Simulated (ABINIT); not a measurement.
**TiB2: geometry relaxation (part 1 of 3)**

System: TiB2 (P6/mmm, 3 atoms in the cell).
Method: Kohn-Sham DFT of a periodic cell, PBE, PseudoDojo NC SR PBE v0.4.1 standard, no spin polarisation (ABINIT 10.8.3).

The structure derives from an entry of the Crystallography Open Database.

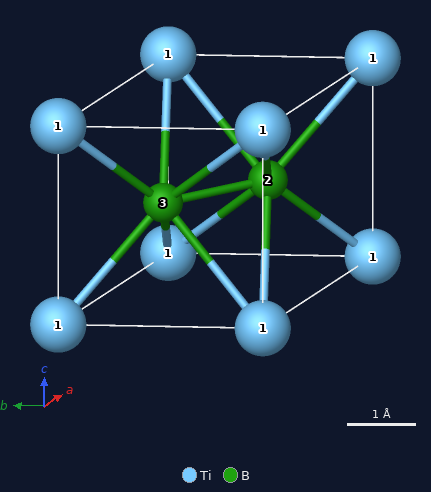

**Figure 1.** The structure as given in the input (ball-and-stick view of the cell of the calculation, seen at an oblique angle; atoms are numbered from 1 in the order of the input). An atom can appear more than once, as a periodic image. Near neighbours in the periodic cell (some may lie outside the picture): Ti has 12 B at 2.38 Å; B has 3 B at 1.75 Å and 6 Ti at 2.38 Å.

### Results in brief

```json
{"quantity": "outcome", "value": "converged"}
{"quantity": "space group (tolerance 0.01 Å)", "value": "P6/mmm (191)"}
{"quantity": "electrons treated", "value": "18"}
{"quantity": "free energy", "value": "−1778.3995 eV"}
{"quantity": "Fermi energy", "value": "11.893 eV"}
{"quantity": "gap on the k-point mesh", "value": "none (metallic)"}
{"quantity": "pressure", "value": "0.00 GPa"}
{"quantity": "final volume", "value": "25.66 Å³"}
{"quantity": "largest force (length of the vector) at the end", "value": "under 0.001 eV/Å"}
{"quantity": "final cell", "value": "a = 3.032 Å, b = 3.032 Å, c = 3.223 Å, α = 90.00°, β = 90.00°, γ = 120.00°"}
{"quantity": "hardware", "value": "1 thread of Arm Neoverse V2, 24 GiB of memory available, shared host"}
{"quantity": "wall time", "value": "2.7 min"}
{"quantity": "peak memory", "value": "0.1 GiB"}
```

### The input
```
# Pseudopotentials
pp_dirpath "./"
pseudos "Ti.upf, B.upf"

# Structure
acell 3.0292 3.0292 3.2284 Angstrom
rprim
     1.0000000000     0.0000000000     0.0000000000
    -0.5000000000     0.8660254038     0.0000000000
     0.0000000000     0.0000000000     1.0000000000
ntypat 2
znucl 22 5
natom 3
typat 1 2 2
chkprim 0
chksymtnons 0
tolsym 1.0e-6
xred
            0.0            0.0            0.0
            2/3            1/3            1/2
            1/3            2/3            1/2

# Plane-wave basis
ecut 42.0
ecutsm 0.5

# k points
kptopt 1
ngkpt 8 8 6
nshiftk 1
shiftk 0.0 0.0 0.0

# Exchange and correlation
ixc 11

# Bands and occupations
nband 13
occopt 3
tsmear 0.05 eV

# SCF cycle
nstep 80
tolvrs 1.0e-12

# Output
iomode 3
prteig 0
prtebands 0
prtwf 0
prtden 0

# Relaxation
ionmov 2
optcell 2
ntime 50
tolmxf 2.0e-5
dilatmx 1.08
```

Command:
```bash
abinit run.abi > log 2>&1
```

### Log
```
.Version 10.8.3 of ABINIT
 Symmetries : space group P6/m m m (#191); Bravais hP (primitive hexag.)
================================================================================
 Values of the parameters that define the memory need of the present run
     intxc =       0    ionmov =       2      iscf =       7    lmnmax =       6
     lnmax =       6     mgfft =      40  mpssoang =       3    mqgrid =    3001
     natom =       3  nloc_mem =       1    nspden =       1   nspinor =       1
    nsppol =       1      nsym =      24    n1xccc =    2501    ntypat =       2
    occopt =       3   xclevel =       2
       mpw =        2857          nfft =       64000          nkpt =          40
================================================================================
================================================================================

--------------------------------------------------------------------------------
------------- Echo of variables that govern the present computation ------------
--------------------------------------------------------------------------------
 -outvars: echo values of preprocessed input variables --------
            acell      5.7243583806E+00  5.7243583806E+00  6.1007918249E+00 Bohr
              amu      4.78800000E+01  1.08110000E+01
          chkprim           0
      chksymtnons           0
          dilatmx      1.08000000E+00
             ecut      4.20000000E+01 Hartree
           ecutsm      5.00000000E-01 Hartree
           ionmov           2
              ixc          11
         kptrlatt        8    0    0      0    8    0      0    0    6
          kptrlen      3.66047509E+01
            natom           3
            nband          13
            ngfft          40      40      40
             nkpt          40
            nstep          80
             nsym          24
            ntime          50
           ntypat           2
           occopt           3
          optcell           2
           prtden           0
        prtebands           0
           prteig           0
            prtwf           0
            rprim      1.0000000000E+00  0.0000000000E+00  0.0000000000E+00
                      -5.0000000000E-01  8.6602540380E-01  0.0000000000E+00
                       0.0000000000E+00  0.0000000000E+00  1.0000000000E+00
          spgroup         191
           tolmxf      2.00000000E-05
           tolsym      1.00000000E-06
           tolvrs      1.00000000E-12
           tsmear      1.83746611E-03 Hartree
            typat      1  2  2
           xangst      0.0000000000E+00  0.0000000000E+00  0.0000000000E+00
                       1.5146000000E+00  8.7445471773E-01  1.6142000000E+00
                      -5.6051459770E-17  1.7489094355E+00  1.6142000000E+00
            xcart      0.0000000000E+00  0.0000000000E+00  0.0000000000E+00
                       2.8621791903E+00  1.6524799260E+00  3.0503959124E+00
                      -1.0592190792E-16  3.3049598520E+00  3.0503959124E+00
             xred      0.0000000000E+00  0.0000000000E+00  0.0000000000E+00
                       6.6666666667E-01  3.3333333333E-01  5.0000000000E-01
                       3.3333333333E-01  6.6666666667E-01  5.0000000000E-01
            znucl       22.00000    5.00000

================================================================================

 chkinp: Checking input parameters for consistency.

================================================================================
== DATASET  1 ==================================================================

--- !DatasetInfo
iteration_state: {dtset: 1, }
dimensions: {natom: 3, nkpt: 40, mband: 13, nsppol: 1, nspinor: 1, nspden: 1, mpw: 2857, }
cutoff_energies: {ecut:  42.0, pawecutdg:  -1.0, }
electrons: {nelect:   1.80000000E+01, charge:   0.00000000E+00, occopt:   3.00000000E+00, tsmear:   1.83746611E-03, }
meta: {optdriver: 0, ionmov: 2, optcell: 2, iscf: 7, paral_kgb: 0, }
...

 Exchange-correlation functional for the present dataset will be:
  GGA: Perdew-Burke-Ernzerhof functional - ixc=11
  J.P.Perdew, K.Burke, M.Ernzerhof, PRL 77, 3865 (1996)

 Real(R)+Recip(G) space primitive vectors, cartesian coordinates (Bohr,Bohr^-1):
 R(1)=  5.7243584  0.0000000  0.0000000  G(1)=  0.1746921  0.1008585  0.0000000
 R(2)= -2.8621792  4.9574398  0.0000000  G(2)=  0.0000000  0.2017170  0.0000000
 R(3)=  0.0000000  0.0000000  6.1007918  G(3)=  0.0000000  0.0000000  0.1639131
 Unit cell volume ucvol=  1.7312926E+02 bohr^3
 Angles (23,13,12)=  9.00000000E+01  9.00000000E+01  1.20000000E+02 degrees

 getcut: wavevector=  0.0000  0.0000  0.0000  ngfft=  40  40  40
         ecut(hartree)=     48.989   => boxcut(ratio)=   2.08094

--- Pseudopotential description ------------------------------------------------
- pspini: atom type   1  psp file is ./Ti.upf
  22.00000  12.00000  171031                  znucl, zion, pspdat
12 -101130 2 -1 1586                          pspcod,pspxc,lmax,lloc,mmax
     nproj     2     2     2

- pspini: atom type   2  psp file is ./B.upf
   5.00000   3.00000  171031                  znucl, zion, pspdat
12 -101130 1 -1 1534                          pspcod,pspxc,lmax,lloc,mmax
     nproj     2     2     0

   3.86250081E+02                                ecore*ucvol(ha*bohr**3)
--------------------------------------------------------------------------------

================================================================================

=== [ionmov= 2] Broyden-Fletcher-Goldfarb-Shanno method (forces)
================================================================================

--- Iteration: ( 1/50) Internal Cycle: (1/1)
--------------------------------------------------------------------------------

---SELF-CONSISTENT-FIELD CONVERGENCE--------------------------------------------

--- !BeginCycle
iteration_state: {dtset: 1, itime: 1, icycle: 1, }
solver: {iscf: 7, nstep: 80, nline: 4, wfoptalg: 0, }
tolerances: {tolvrs: 1.00E-12, }
...

     iter   Etot(hartree)      deltaE(h)  residm     vres2
 ETOT  1  -65.077271336382    -6.508E+01 1.208E-01 1.894E+03
 ETOT  2  -64.418698373183     6.586E-01 3.514E-01 6.688E+03
 ETOT  3  -65.348307722673    -9.296E-01 3.761E-02 4.023E+01
 ETOT  4  -65.353744818393    -5.437E-03 1.277E-02 8.821E+00
 ETOT  5  -65.354767268975    -1.022E-03 4.077E-03 1.560E+00
 ETOT  6  -65.354966792707    -1.995E-04 7.257E-03 1.928E-02
 ETOT  7  -65.354970213873    -3.421E-06 2.764E-03 5.045E-04
 ETOT  8  -65.354970302345    -8.847E-08 2.880E-03 2.863E-05
 ETOT  9  -65.354970305822    -3.477E-09 2.017E-03 2.710E-06
 ETOT 10  -65.354970306209    -3.876E-10 1.324E-03 2.885E-08
 ETOT 11  -65.354970306215    -6.139E-12 1.719E-03 6.543E-10
 ETOT 12  -65.354970306218    -2.572E-12 1.013E-03 3.322E-10
 ETOT 13  -65.354970306217     9.095E-13 1.299E-03 6.732E-11
 ETOT 14  -65.354970306216     1.052E-12 6.994E-04 1.996E-12
 ETOT 15  -65.354970306215     7.532E-13 8.934E-04 1.062E-14

 At SCF step   15       vres2   =  1.06E-14 < tolvrs=  1.00E-12 =>converged.

 Cartesian components of stress tensor (hartree/bohr^3)
  sigma(1 1)= -1.50140318E-05  sigma(3 2)=  0.00000000E+00
  sigma(2 2)= -1.50140322E-05  sigma(3 1)=  0.00000000E+00
  sigma(3 3)=  2.01619678E-05  sigma(2 1)=  0.00000000E+00

--- !ResultsGS
iteration_state: {dtset: 1, itime: 1, icycle: 1, }
comment   : Summary of ground state results
lattice_vectors:
- [  5.7243584,   0.0000000,   0.0000000, ]
- [ -2.8621792,   4.9574398,   0.0000000, ]
- [  0.0000000,   0.0000000,   6.1007918, ]
lattice_lengths: [   5.72436,    5.72436,    6.10079, ]
lattice_angles: [ 90.000,  90.000, 120.000, ] # degrees, (23, 13, 12)
lattice_volume:   1.7312926E+02
convergence: {deltae:  7.532E-13, res2:  1.062E-14, residm:  8.934E-04, diffor: null, }
etotal    :  -6.53549703E+01
entropy   :   0.00000000E+00
fermie    :   4.37282678E-01
cartesian_stress_tensor: # hartree/bohr^3
- [ -1.50140318E-05,   0.00000000E+00,   0.00000000E+00, ]
- [  0.00000000E+00,  -1.50140322E-05,   0.00000000E+00, ]
- [  0.00000000E+00,   0.00000000E+00,   2.01619678E-05, ]
pressure_GPa:   9.6757E-02
xred      :
- [  0.0000E+00,   0.0000E+00,   0.0000E+00, Ti]
- [  6.6667E-01,   3.3333E-01,   5.0000E-01,  B]
- [  3.3333E-01,   6.6667E-01,   5.0000E-01,  B]
cartesian_forces: # hartree/bohr
- [ -7.83972935E-30,  -4.52626985E-30,  -0.00000000E+00, ]
- [ -3.13589174E-29,  -1.81050794E-29,  -0.00000000E+00, ]
- [  3.91986467E-29,   2.26313492E-29,  -0.00000000E+00, ]
force_length_stats: {min:   9.05253970E-30, max:   4.52626985E-29, mean:   3.01751323E-29, }
...

 Integrated electronic density in atomic spheres:
 ------------------------------------------------
 Atom  Sphere_radius  Integrated_density
    1        2.00000          9.58101210
    2        2.00000          2.82411641
    3        2.00000          2.82411641

---OUTPUT-----------------------------------------------------------------------

 Cartesian coordinates (xcart) [bohr]
  0.00000000000000E+00  0.00000000000000E+00  0.00000000000000E+00
  2.86217919029993E+00  1.65247992601830E+00  3.05039591244034E+00
 -1.05921907922466E-16  3.30495985203660E+00  3.05039591244034E+00
 Reduced coordinates (xred)
  0.00000000000000E+00  0.00000000000000E+00  0.00000000000000E+00
  6.66666666666667E-01  3.33333333333333E-01  5.00000000000000E-01
  3.33333333333333E-01  6.66666666666667E-01  5.00000000000000E-01
 Cartesian forces (fcart) [Ha/bohr]; max,rms= 3.91986E-29 1.95557E-29 (free atoms)
 -7.83972934643616E-30 -4.52626984845739E-30 -0.00000000000000E+00
 -3.13589173857446E-29 -1.81050793938296E-29 -0.00000000000000E+00
  3.91986467321808E-29  2.26313492422870E-29 -0.00000000000000E+00
 Gradient of E wrt nuclear positions in reduced coordinates (gred)
  4.48774203859065E-29 -5.24231585575309E-45  0.00000000000000E+00
  1.79509681543626E-28 -2.09692634230124E-44  0.00000000000000E+00
 -2.24387101929532E-28  1.13766804381466E-44 -0.00000000000000E+00
 Scale of Primitive Cell (acell) [bohr]
  5.72435838059985E+00  5.72435838059985E+00  6.10079182488068E+00
 Real space primitive translations (rprimd) [bohr]
  5.72435838059985E+00  0.00000000000000E+00  0.00000000000000E+00
 -2.86217919029993E+00  4.95743977805490E+00  0.00000000000000E+00
  0.00000000000000E+00  0.00000000000000E+00  6.10079182488068E+00
 Unitary Cell Volume (ucvol) [Bohr^3]=  1.73129258367641E+02
 Angles (23,13,12)= [degrees]
  9.00000000000000E+01  9.00000000000000E+01  1.19999999999554E+02
 Lengths [Bohr]
  5.72435838059985E+00  5.72435838067700E+00  6.10079182488068E+00
 Stress tensor in cartesian coordinates (strten) [Ha/bohr^3]
 -1.50140317810906E-05  0.00000000000000E+00  0.00000000000000E+00
  0.00000000000000E+00 -1.50140322436477E-05  0.00000000000000E+00
  0.00000000000000E+00  0.00000000000000E+00  2.01619678160715E-05
 Total energy (etotal) [Ha]= -6.53549703062151E+01

--- Iteration: ( 2/50) Internal Cycle: (1/1)
--------------------------------------------------------------------------------

---SELF-CONSISTENT-FIELD CONVERGENCE--------------------------------------------

--- !BeginCycle
iteration_state: {dtset: 1, itime: 2, icycle: 1, }
solver: {iscf: 7, nstep: 80, nline: 4, wfoptalg: 0, }
tolerances: {tolvrs: 1.00E-12, }
...

     iter   Etot(hartree)      deltaE(h)  residm     vres2
 ETOT  1  -65.354970735298    -6.535E+01 1.070E-03 2.264E-02
 ETOT  2  -65.354969715170     1.020E-06 2.013E-03 3.075E-02
 ETOT  3  -65.354973584374    -3.869E-06 2.293E-03 8.570E-04
 ETOT  4  -65.354973698177    -1.138E-07 8.079E-04 3.729E-06
 ETOT  5  -65.354973698822    -6.445E-10 1.443E-03 4.239E-08
 ETOT  6  -65.354973698830    -8.271E-12 3.730E-04 4.703E-09
 ETOT  7  -65.354973698832    -2.174E-12 1.011E-03 3.330E-10
 ETOT  8  -65.354973698832     2.132E-13 1.703E-04 1.034E-12
 ETOT  9  -65.354973698831     1.180E-12 8.829E-04 2.633E-15

 At SCF step    9       vres2   =  2.63E-15 < tolvrs=  1.00E-12 =>converged.

 Cartesian components of stress tensor (hartree/bohr^3)
  sigma(1 1)= -5.88237895E-06  sigma(3 2)=  0.00000000E+00
  sigma(2 2)= -5.88237941E-06  sigma(3 1)=  0.00000000E+00
  sigma(3 3)=  1.35250333E-05  sigma(2 1)=  0.00000000E+00

--- !ResultsGS
iteration_state: {dtset: 1, itime: 2, icycle: 1, }
comment   : Summary of ground state results
lattice_vectors:
- [  5.7269368,   0.0000000,   0.0000000, ]
- [ -2.8634684,   4.9596727,   0.0000000, ]
- [  0.0000000,   0.0000000,   6.0971017, ]
lattice_lengths: [   5.72694,    5.72694,    6.09710, ]
lattice_angles: [ 90.000,  90.000, 120.000, ] # degrees, (23, 13, 12)
lattice_volume:   1.7318044E+02
convergence: {deltae:  1.180E-12, res2:  2.633E-15, residm:  8.829E-04, diffor: null, }
etotal    :  -6.53549737E+01
entropy   :   0.00000000E+00
fermie    :   4.37052409E-01
cartesian_stress_tensor: # hartree/bohr^3
- [ -5.88237895E-06,   0.00000000E+00,   0.00000000E+00, ]
- [  0.00000000E+00,  -5.88237941E-06,   0.00000000E+00, ]
- [  0.00000000E+00,   0.00000000E+00,   1.35250333E-05, ]
pressure_GPa:  -1.7263E-02
xred      :
- [ -1.8261E-30,  -9.1303E-31,   0.0000E+00, Ti]
- [  6.6667E-01,   3.3333E-01,   5.0000E-01,  B]
- [  3.3333E-01,   6.6667E-01,   5.0000E-01,  B]
cartesian_forces: # hartree/bohr
- [ -0.00000000E+00,  -0.00000000E+00,  -0.00000000E+00, ]
- [ -0.00000000E+00,  -2.71453922E-29,  -0.00000000E+00, ]
- [ -0.00000000E+00,   2.71453922E-29,  -0.00000000E+00, ]
force_length_stats: {min:   0.00000000E+00, max:   2.71453922E-29, mean:   1.80969282E-29, }
...

 Integrated electronic density in atomic spheres:
 ------------------------------------------------
 Atom  Sphere_radius  Integrated_density
    1        2.00000          9.58147980
    2        2.00000          2.82069620
    3        2.00000          2.82069620

---OUTPUT-----------------------------------------------------------------------

 Cartesian coordinates (xcart) [bohr]
 -7.84326052485743E-30 -4.52830857526943E-30  0.00000000000000E+00
  2.86346837579957E+00  1.65322423761357E+00  3.04855085291396E+00
  4.20601192467313E-17  3.30644847522714E+00  3.04855085291396E+00
 Reduced coordinates (xred)
 -1.82605136974768E-30 -9.13025684849231E-31  0.00000000000000E+00
  6.66666666666667E-01  3.33333333333333E-01  5.00000000000000E-01
  3.33333333333333E-01  6.66666666666667E-01  5.00000000000000E-01
 Cartesian forces (fcart) [Ha/bohr]; max,rms= 2.71454E-29 1.27965E-29 (free atoms)
 -0.00000000000000E+00 -0.00000000000000E+00 -0.00000000000000E+00
 -0.00000000000000E+00 -2.71453922371033E-29 -0.00000000000000E+00
 -0.00000000000000E+00  2.71453922371033E-29 -0.00000000000000E+00
 Gradient of E wrt nuclear positions in reduced coordinates (gred)
  0.00000000000000E+00 -0.00000000000000E+00  0.00000000000000E+00
  0.00000000000000E+00  1.34632261157719E-28  0.00000000000000E+00
 -0.00000000000000E+00 -1.34632261157719E-28 -0.00000000000000E+00
 Scale of Primitive Cell (acell) [bohr]
  5.72693675159915E+00  5.72693675167633E+00  6.09710170582791E+00
 Real space primitive translations (rprimd) [bohr]
  5.72693675159915E+00  0.00000000000000E+00  0.00000000000000E+00
 -2.86346837579957E+00  4.95967271284071E+00  0.00000000000000E+00
  0.00000000000000E+00  0.00000000000000E+00  6.09710170582791E+00
 Unitary Cell Volume (ucvol) [Bohr^3]=  1.73180442433200E+02
 Angles (23,13,12)= [degrees]
  9.00000000000000E+01  9.00000000000000E+01  1.19999999999554E+02
 Lengths [Bohr]
  5.72693675159915E+00  5.72693675167633E+00  6.09710170582791E+00
 Stress tensor in cartesian coordinates (strten) [Ha/bohr^3]
 -5.88237895010266E-06  0.00000000000000E+00  0.00000000000000E+00
  0.00000000000000E+00 -5.88237941272218E-06  0.00000000000000E+00
  0.00000000000000E+00  0.00000000000000E+00  1.35250332726888E-05
 Total energy (etotal) [Ha]= -6.53549736988309E+01

 Difference of energy with previous step (new-old):
           Absolute (Ha)=-3.39262E-06
           Relative     =-5.19106E-08

--- Iteration: ( 3/50) Internal Cycle: (1/1)
--------------------------------------------------------------------------------

---SELF-CONSISTENT-FIELD CONVERGENCE--------------------------------------------
```
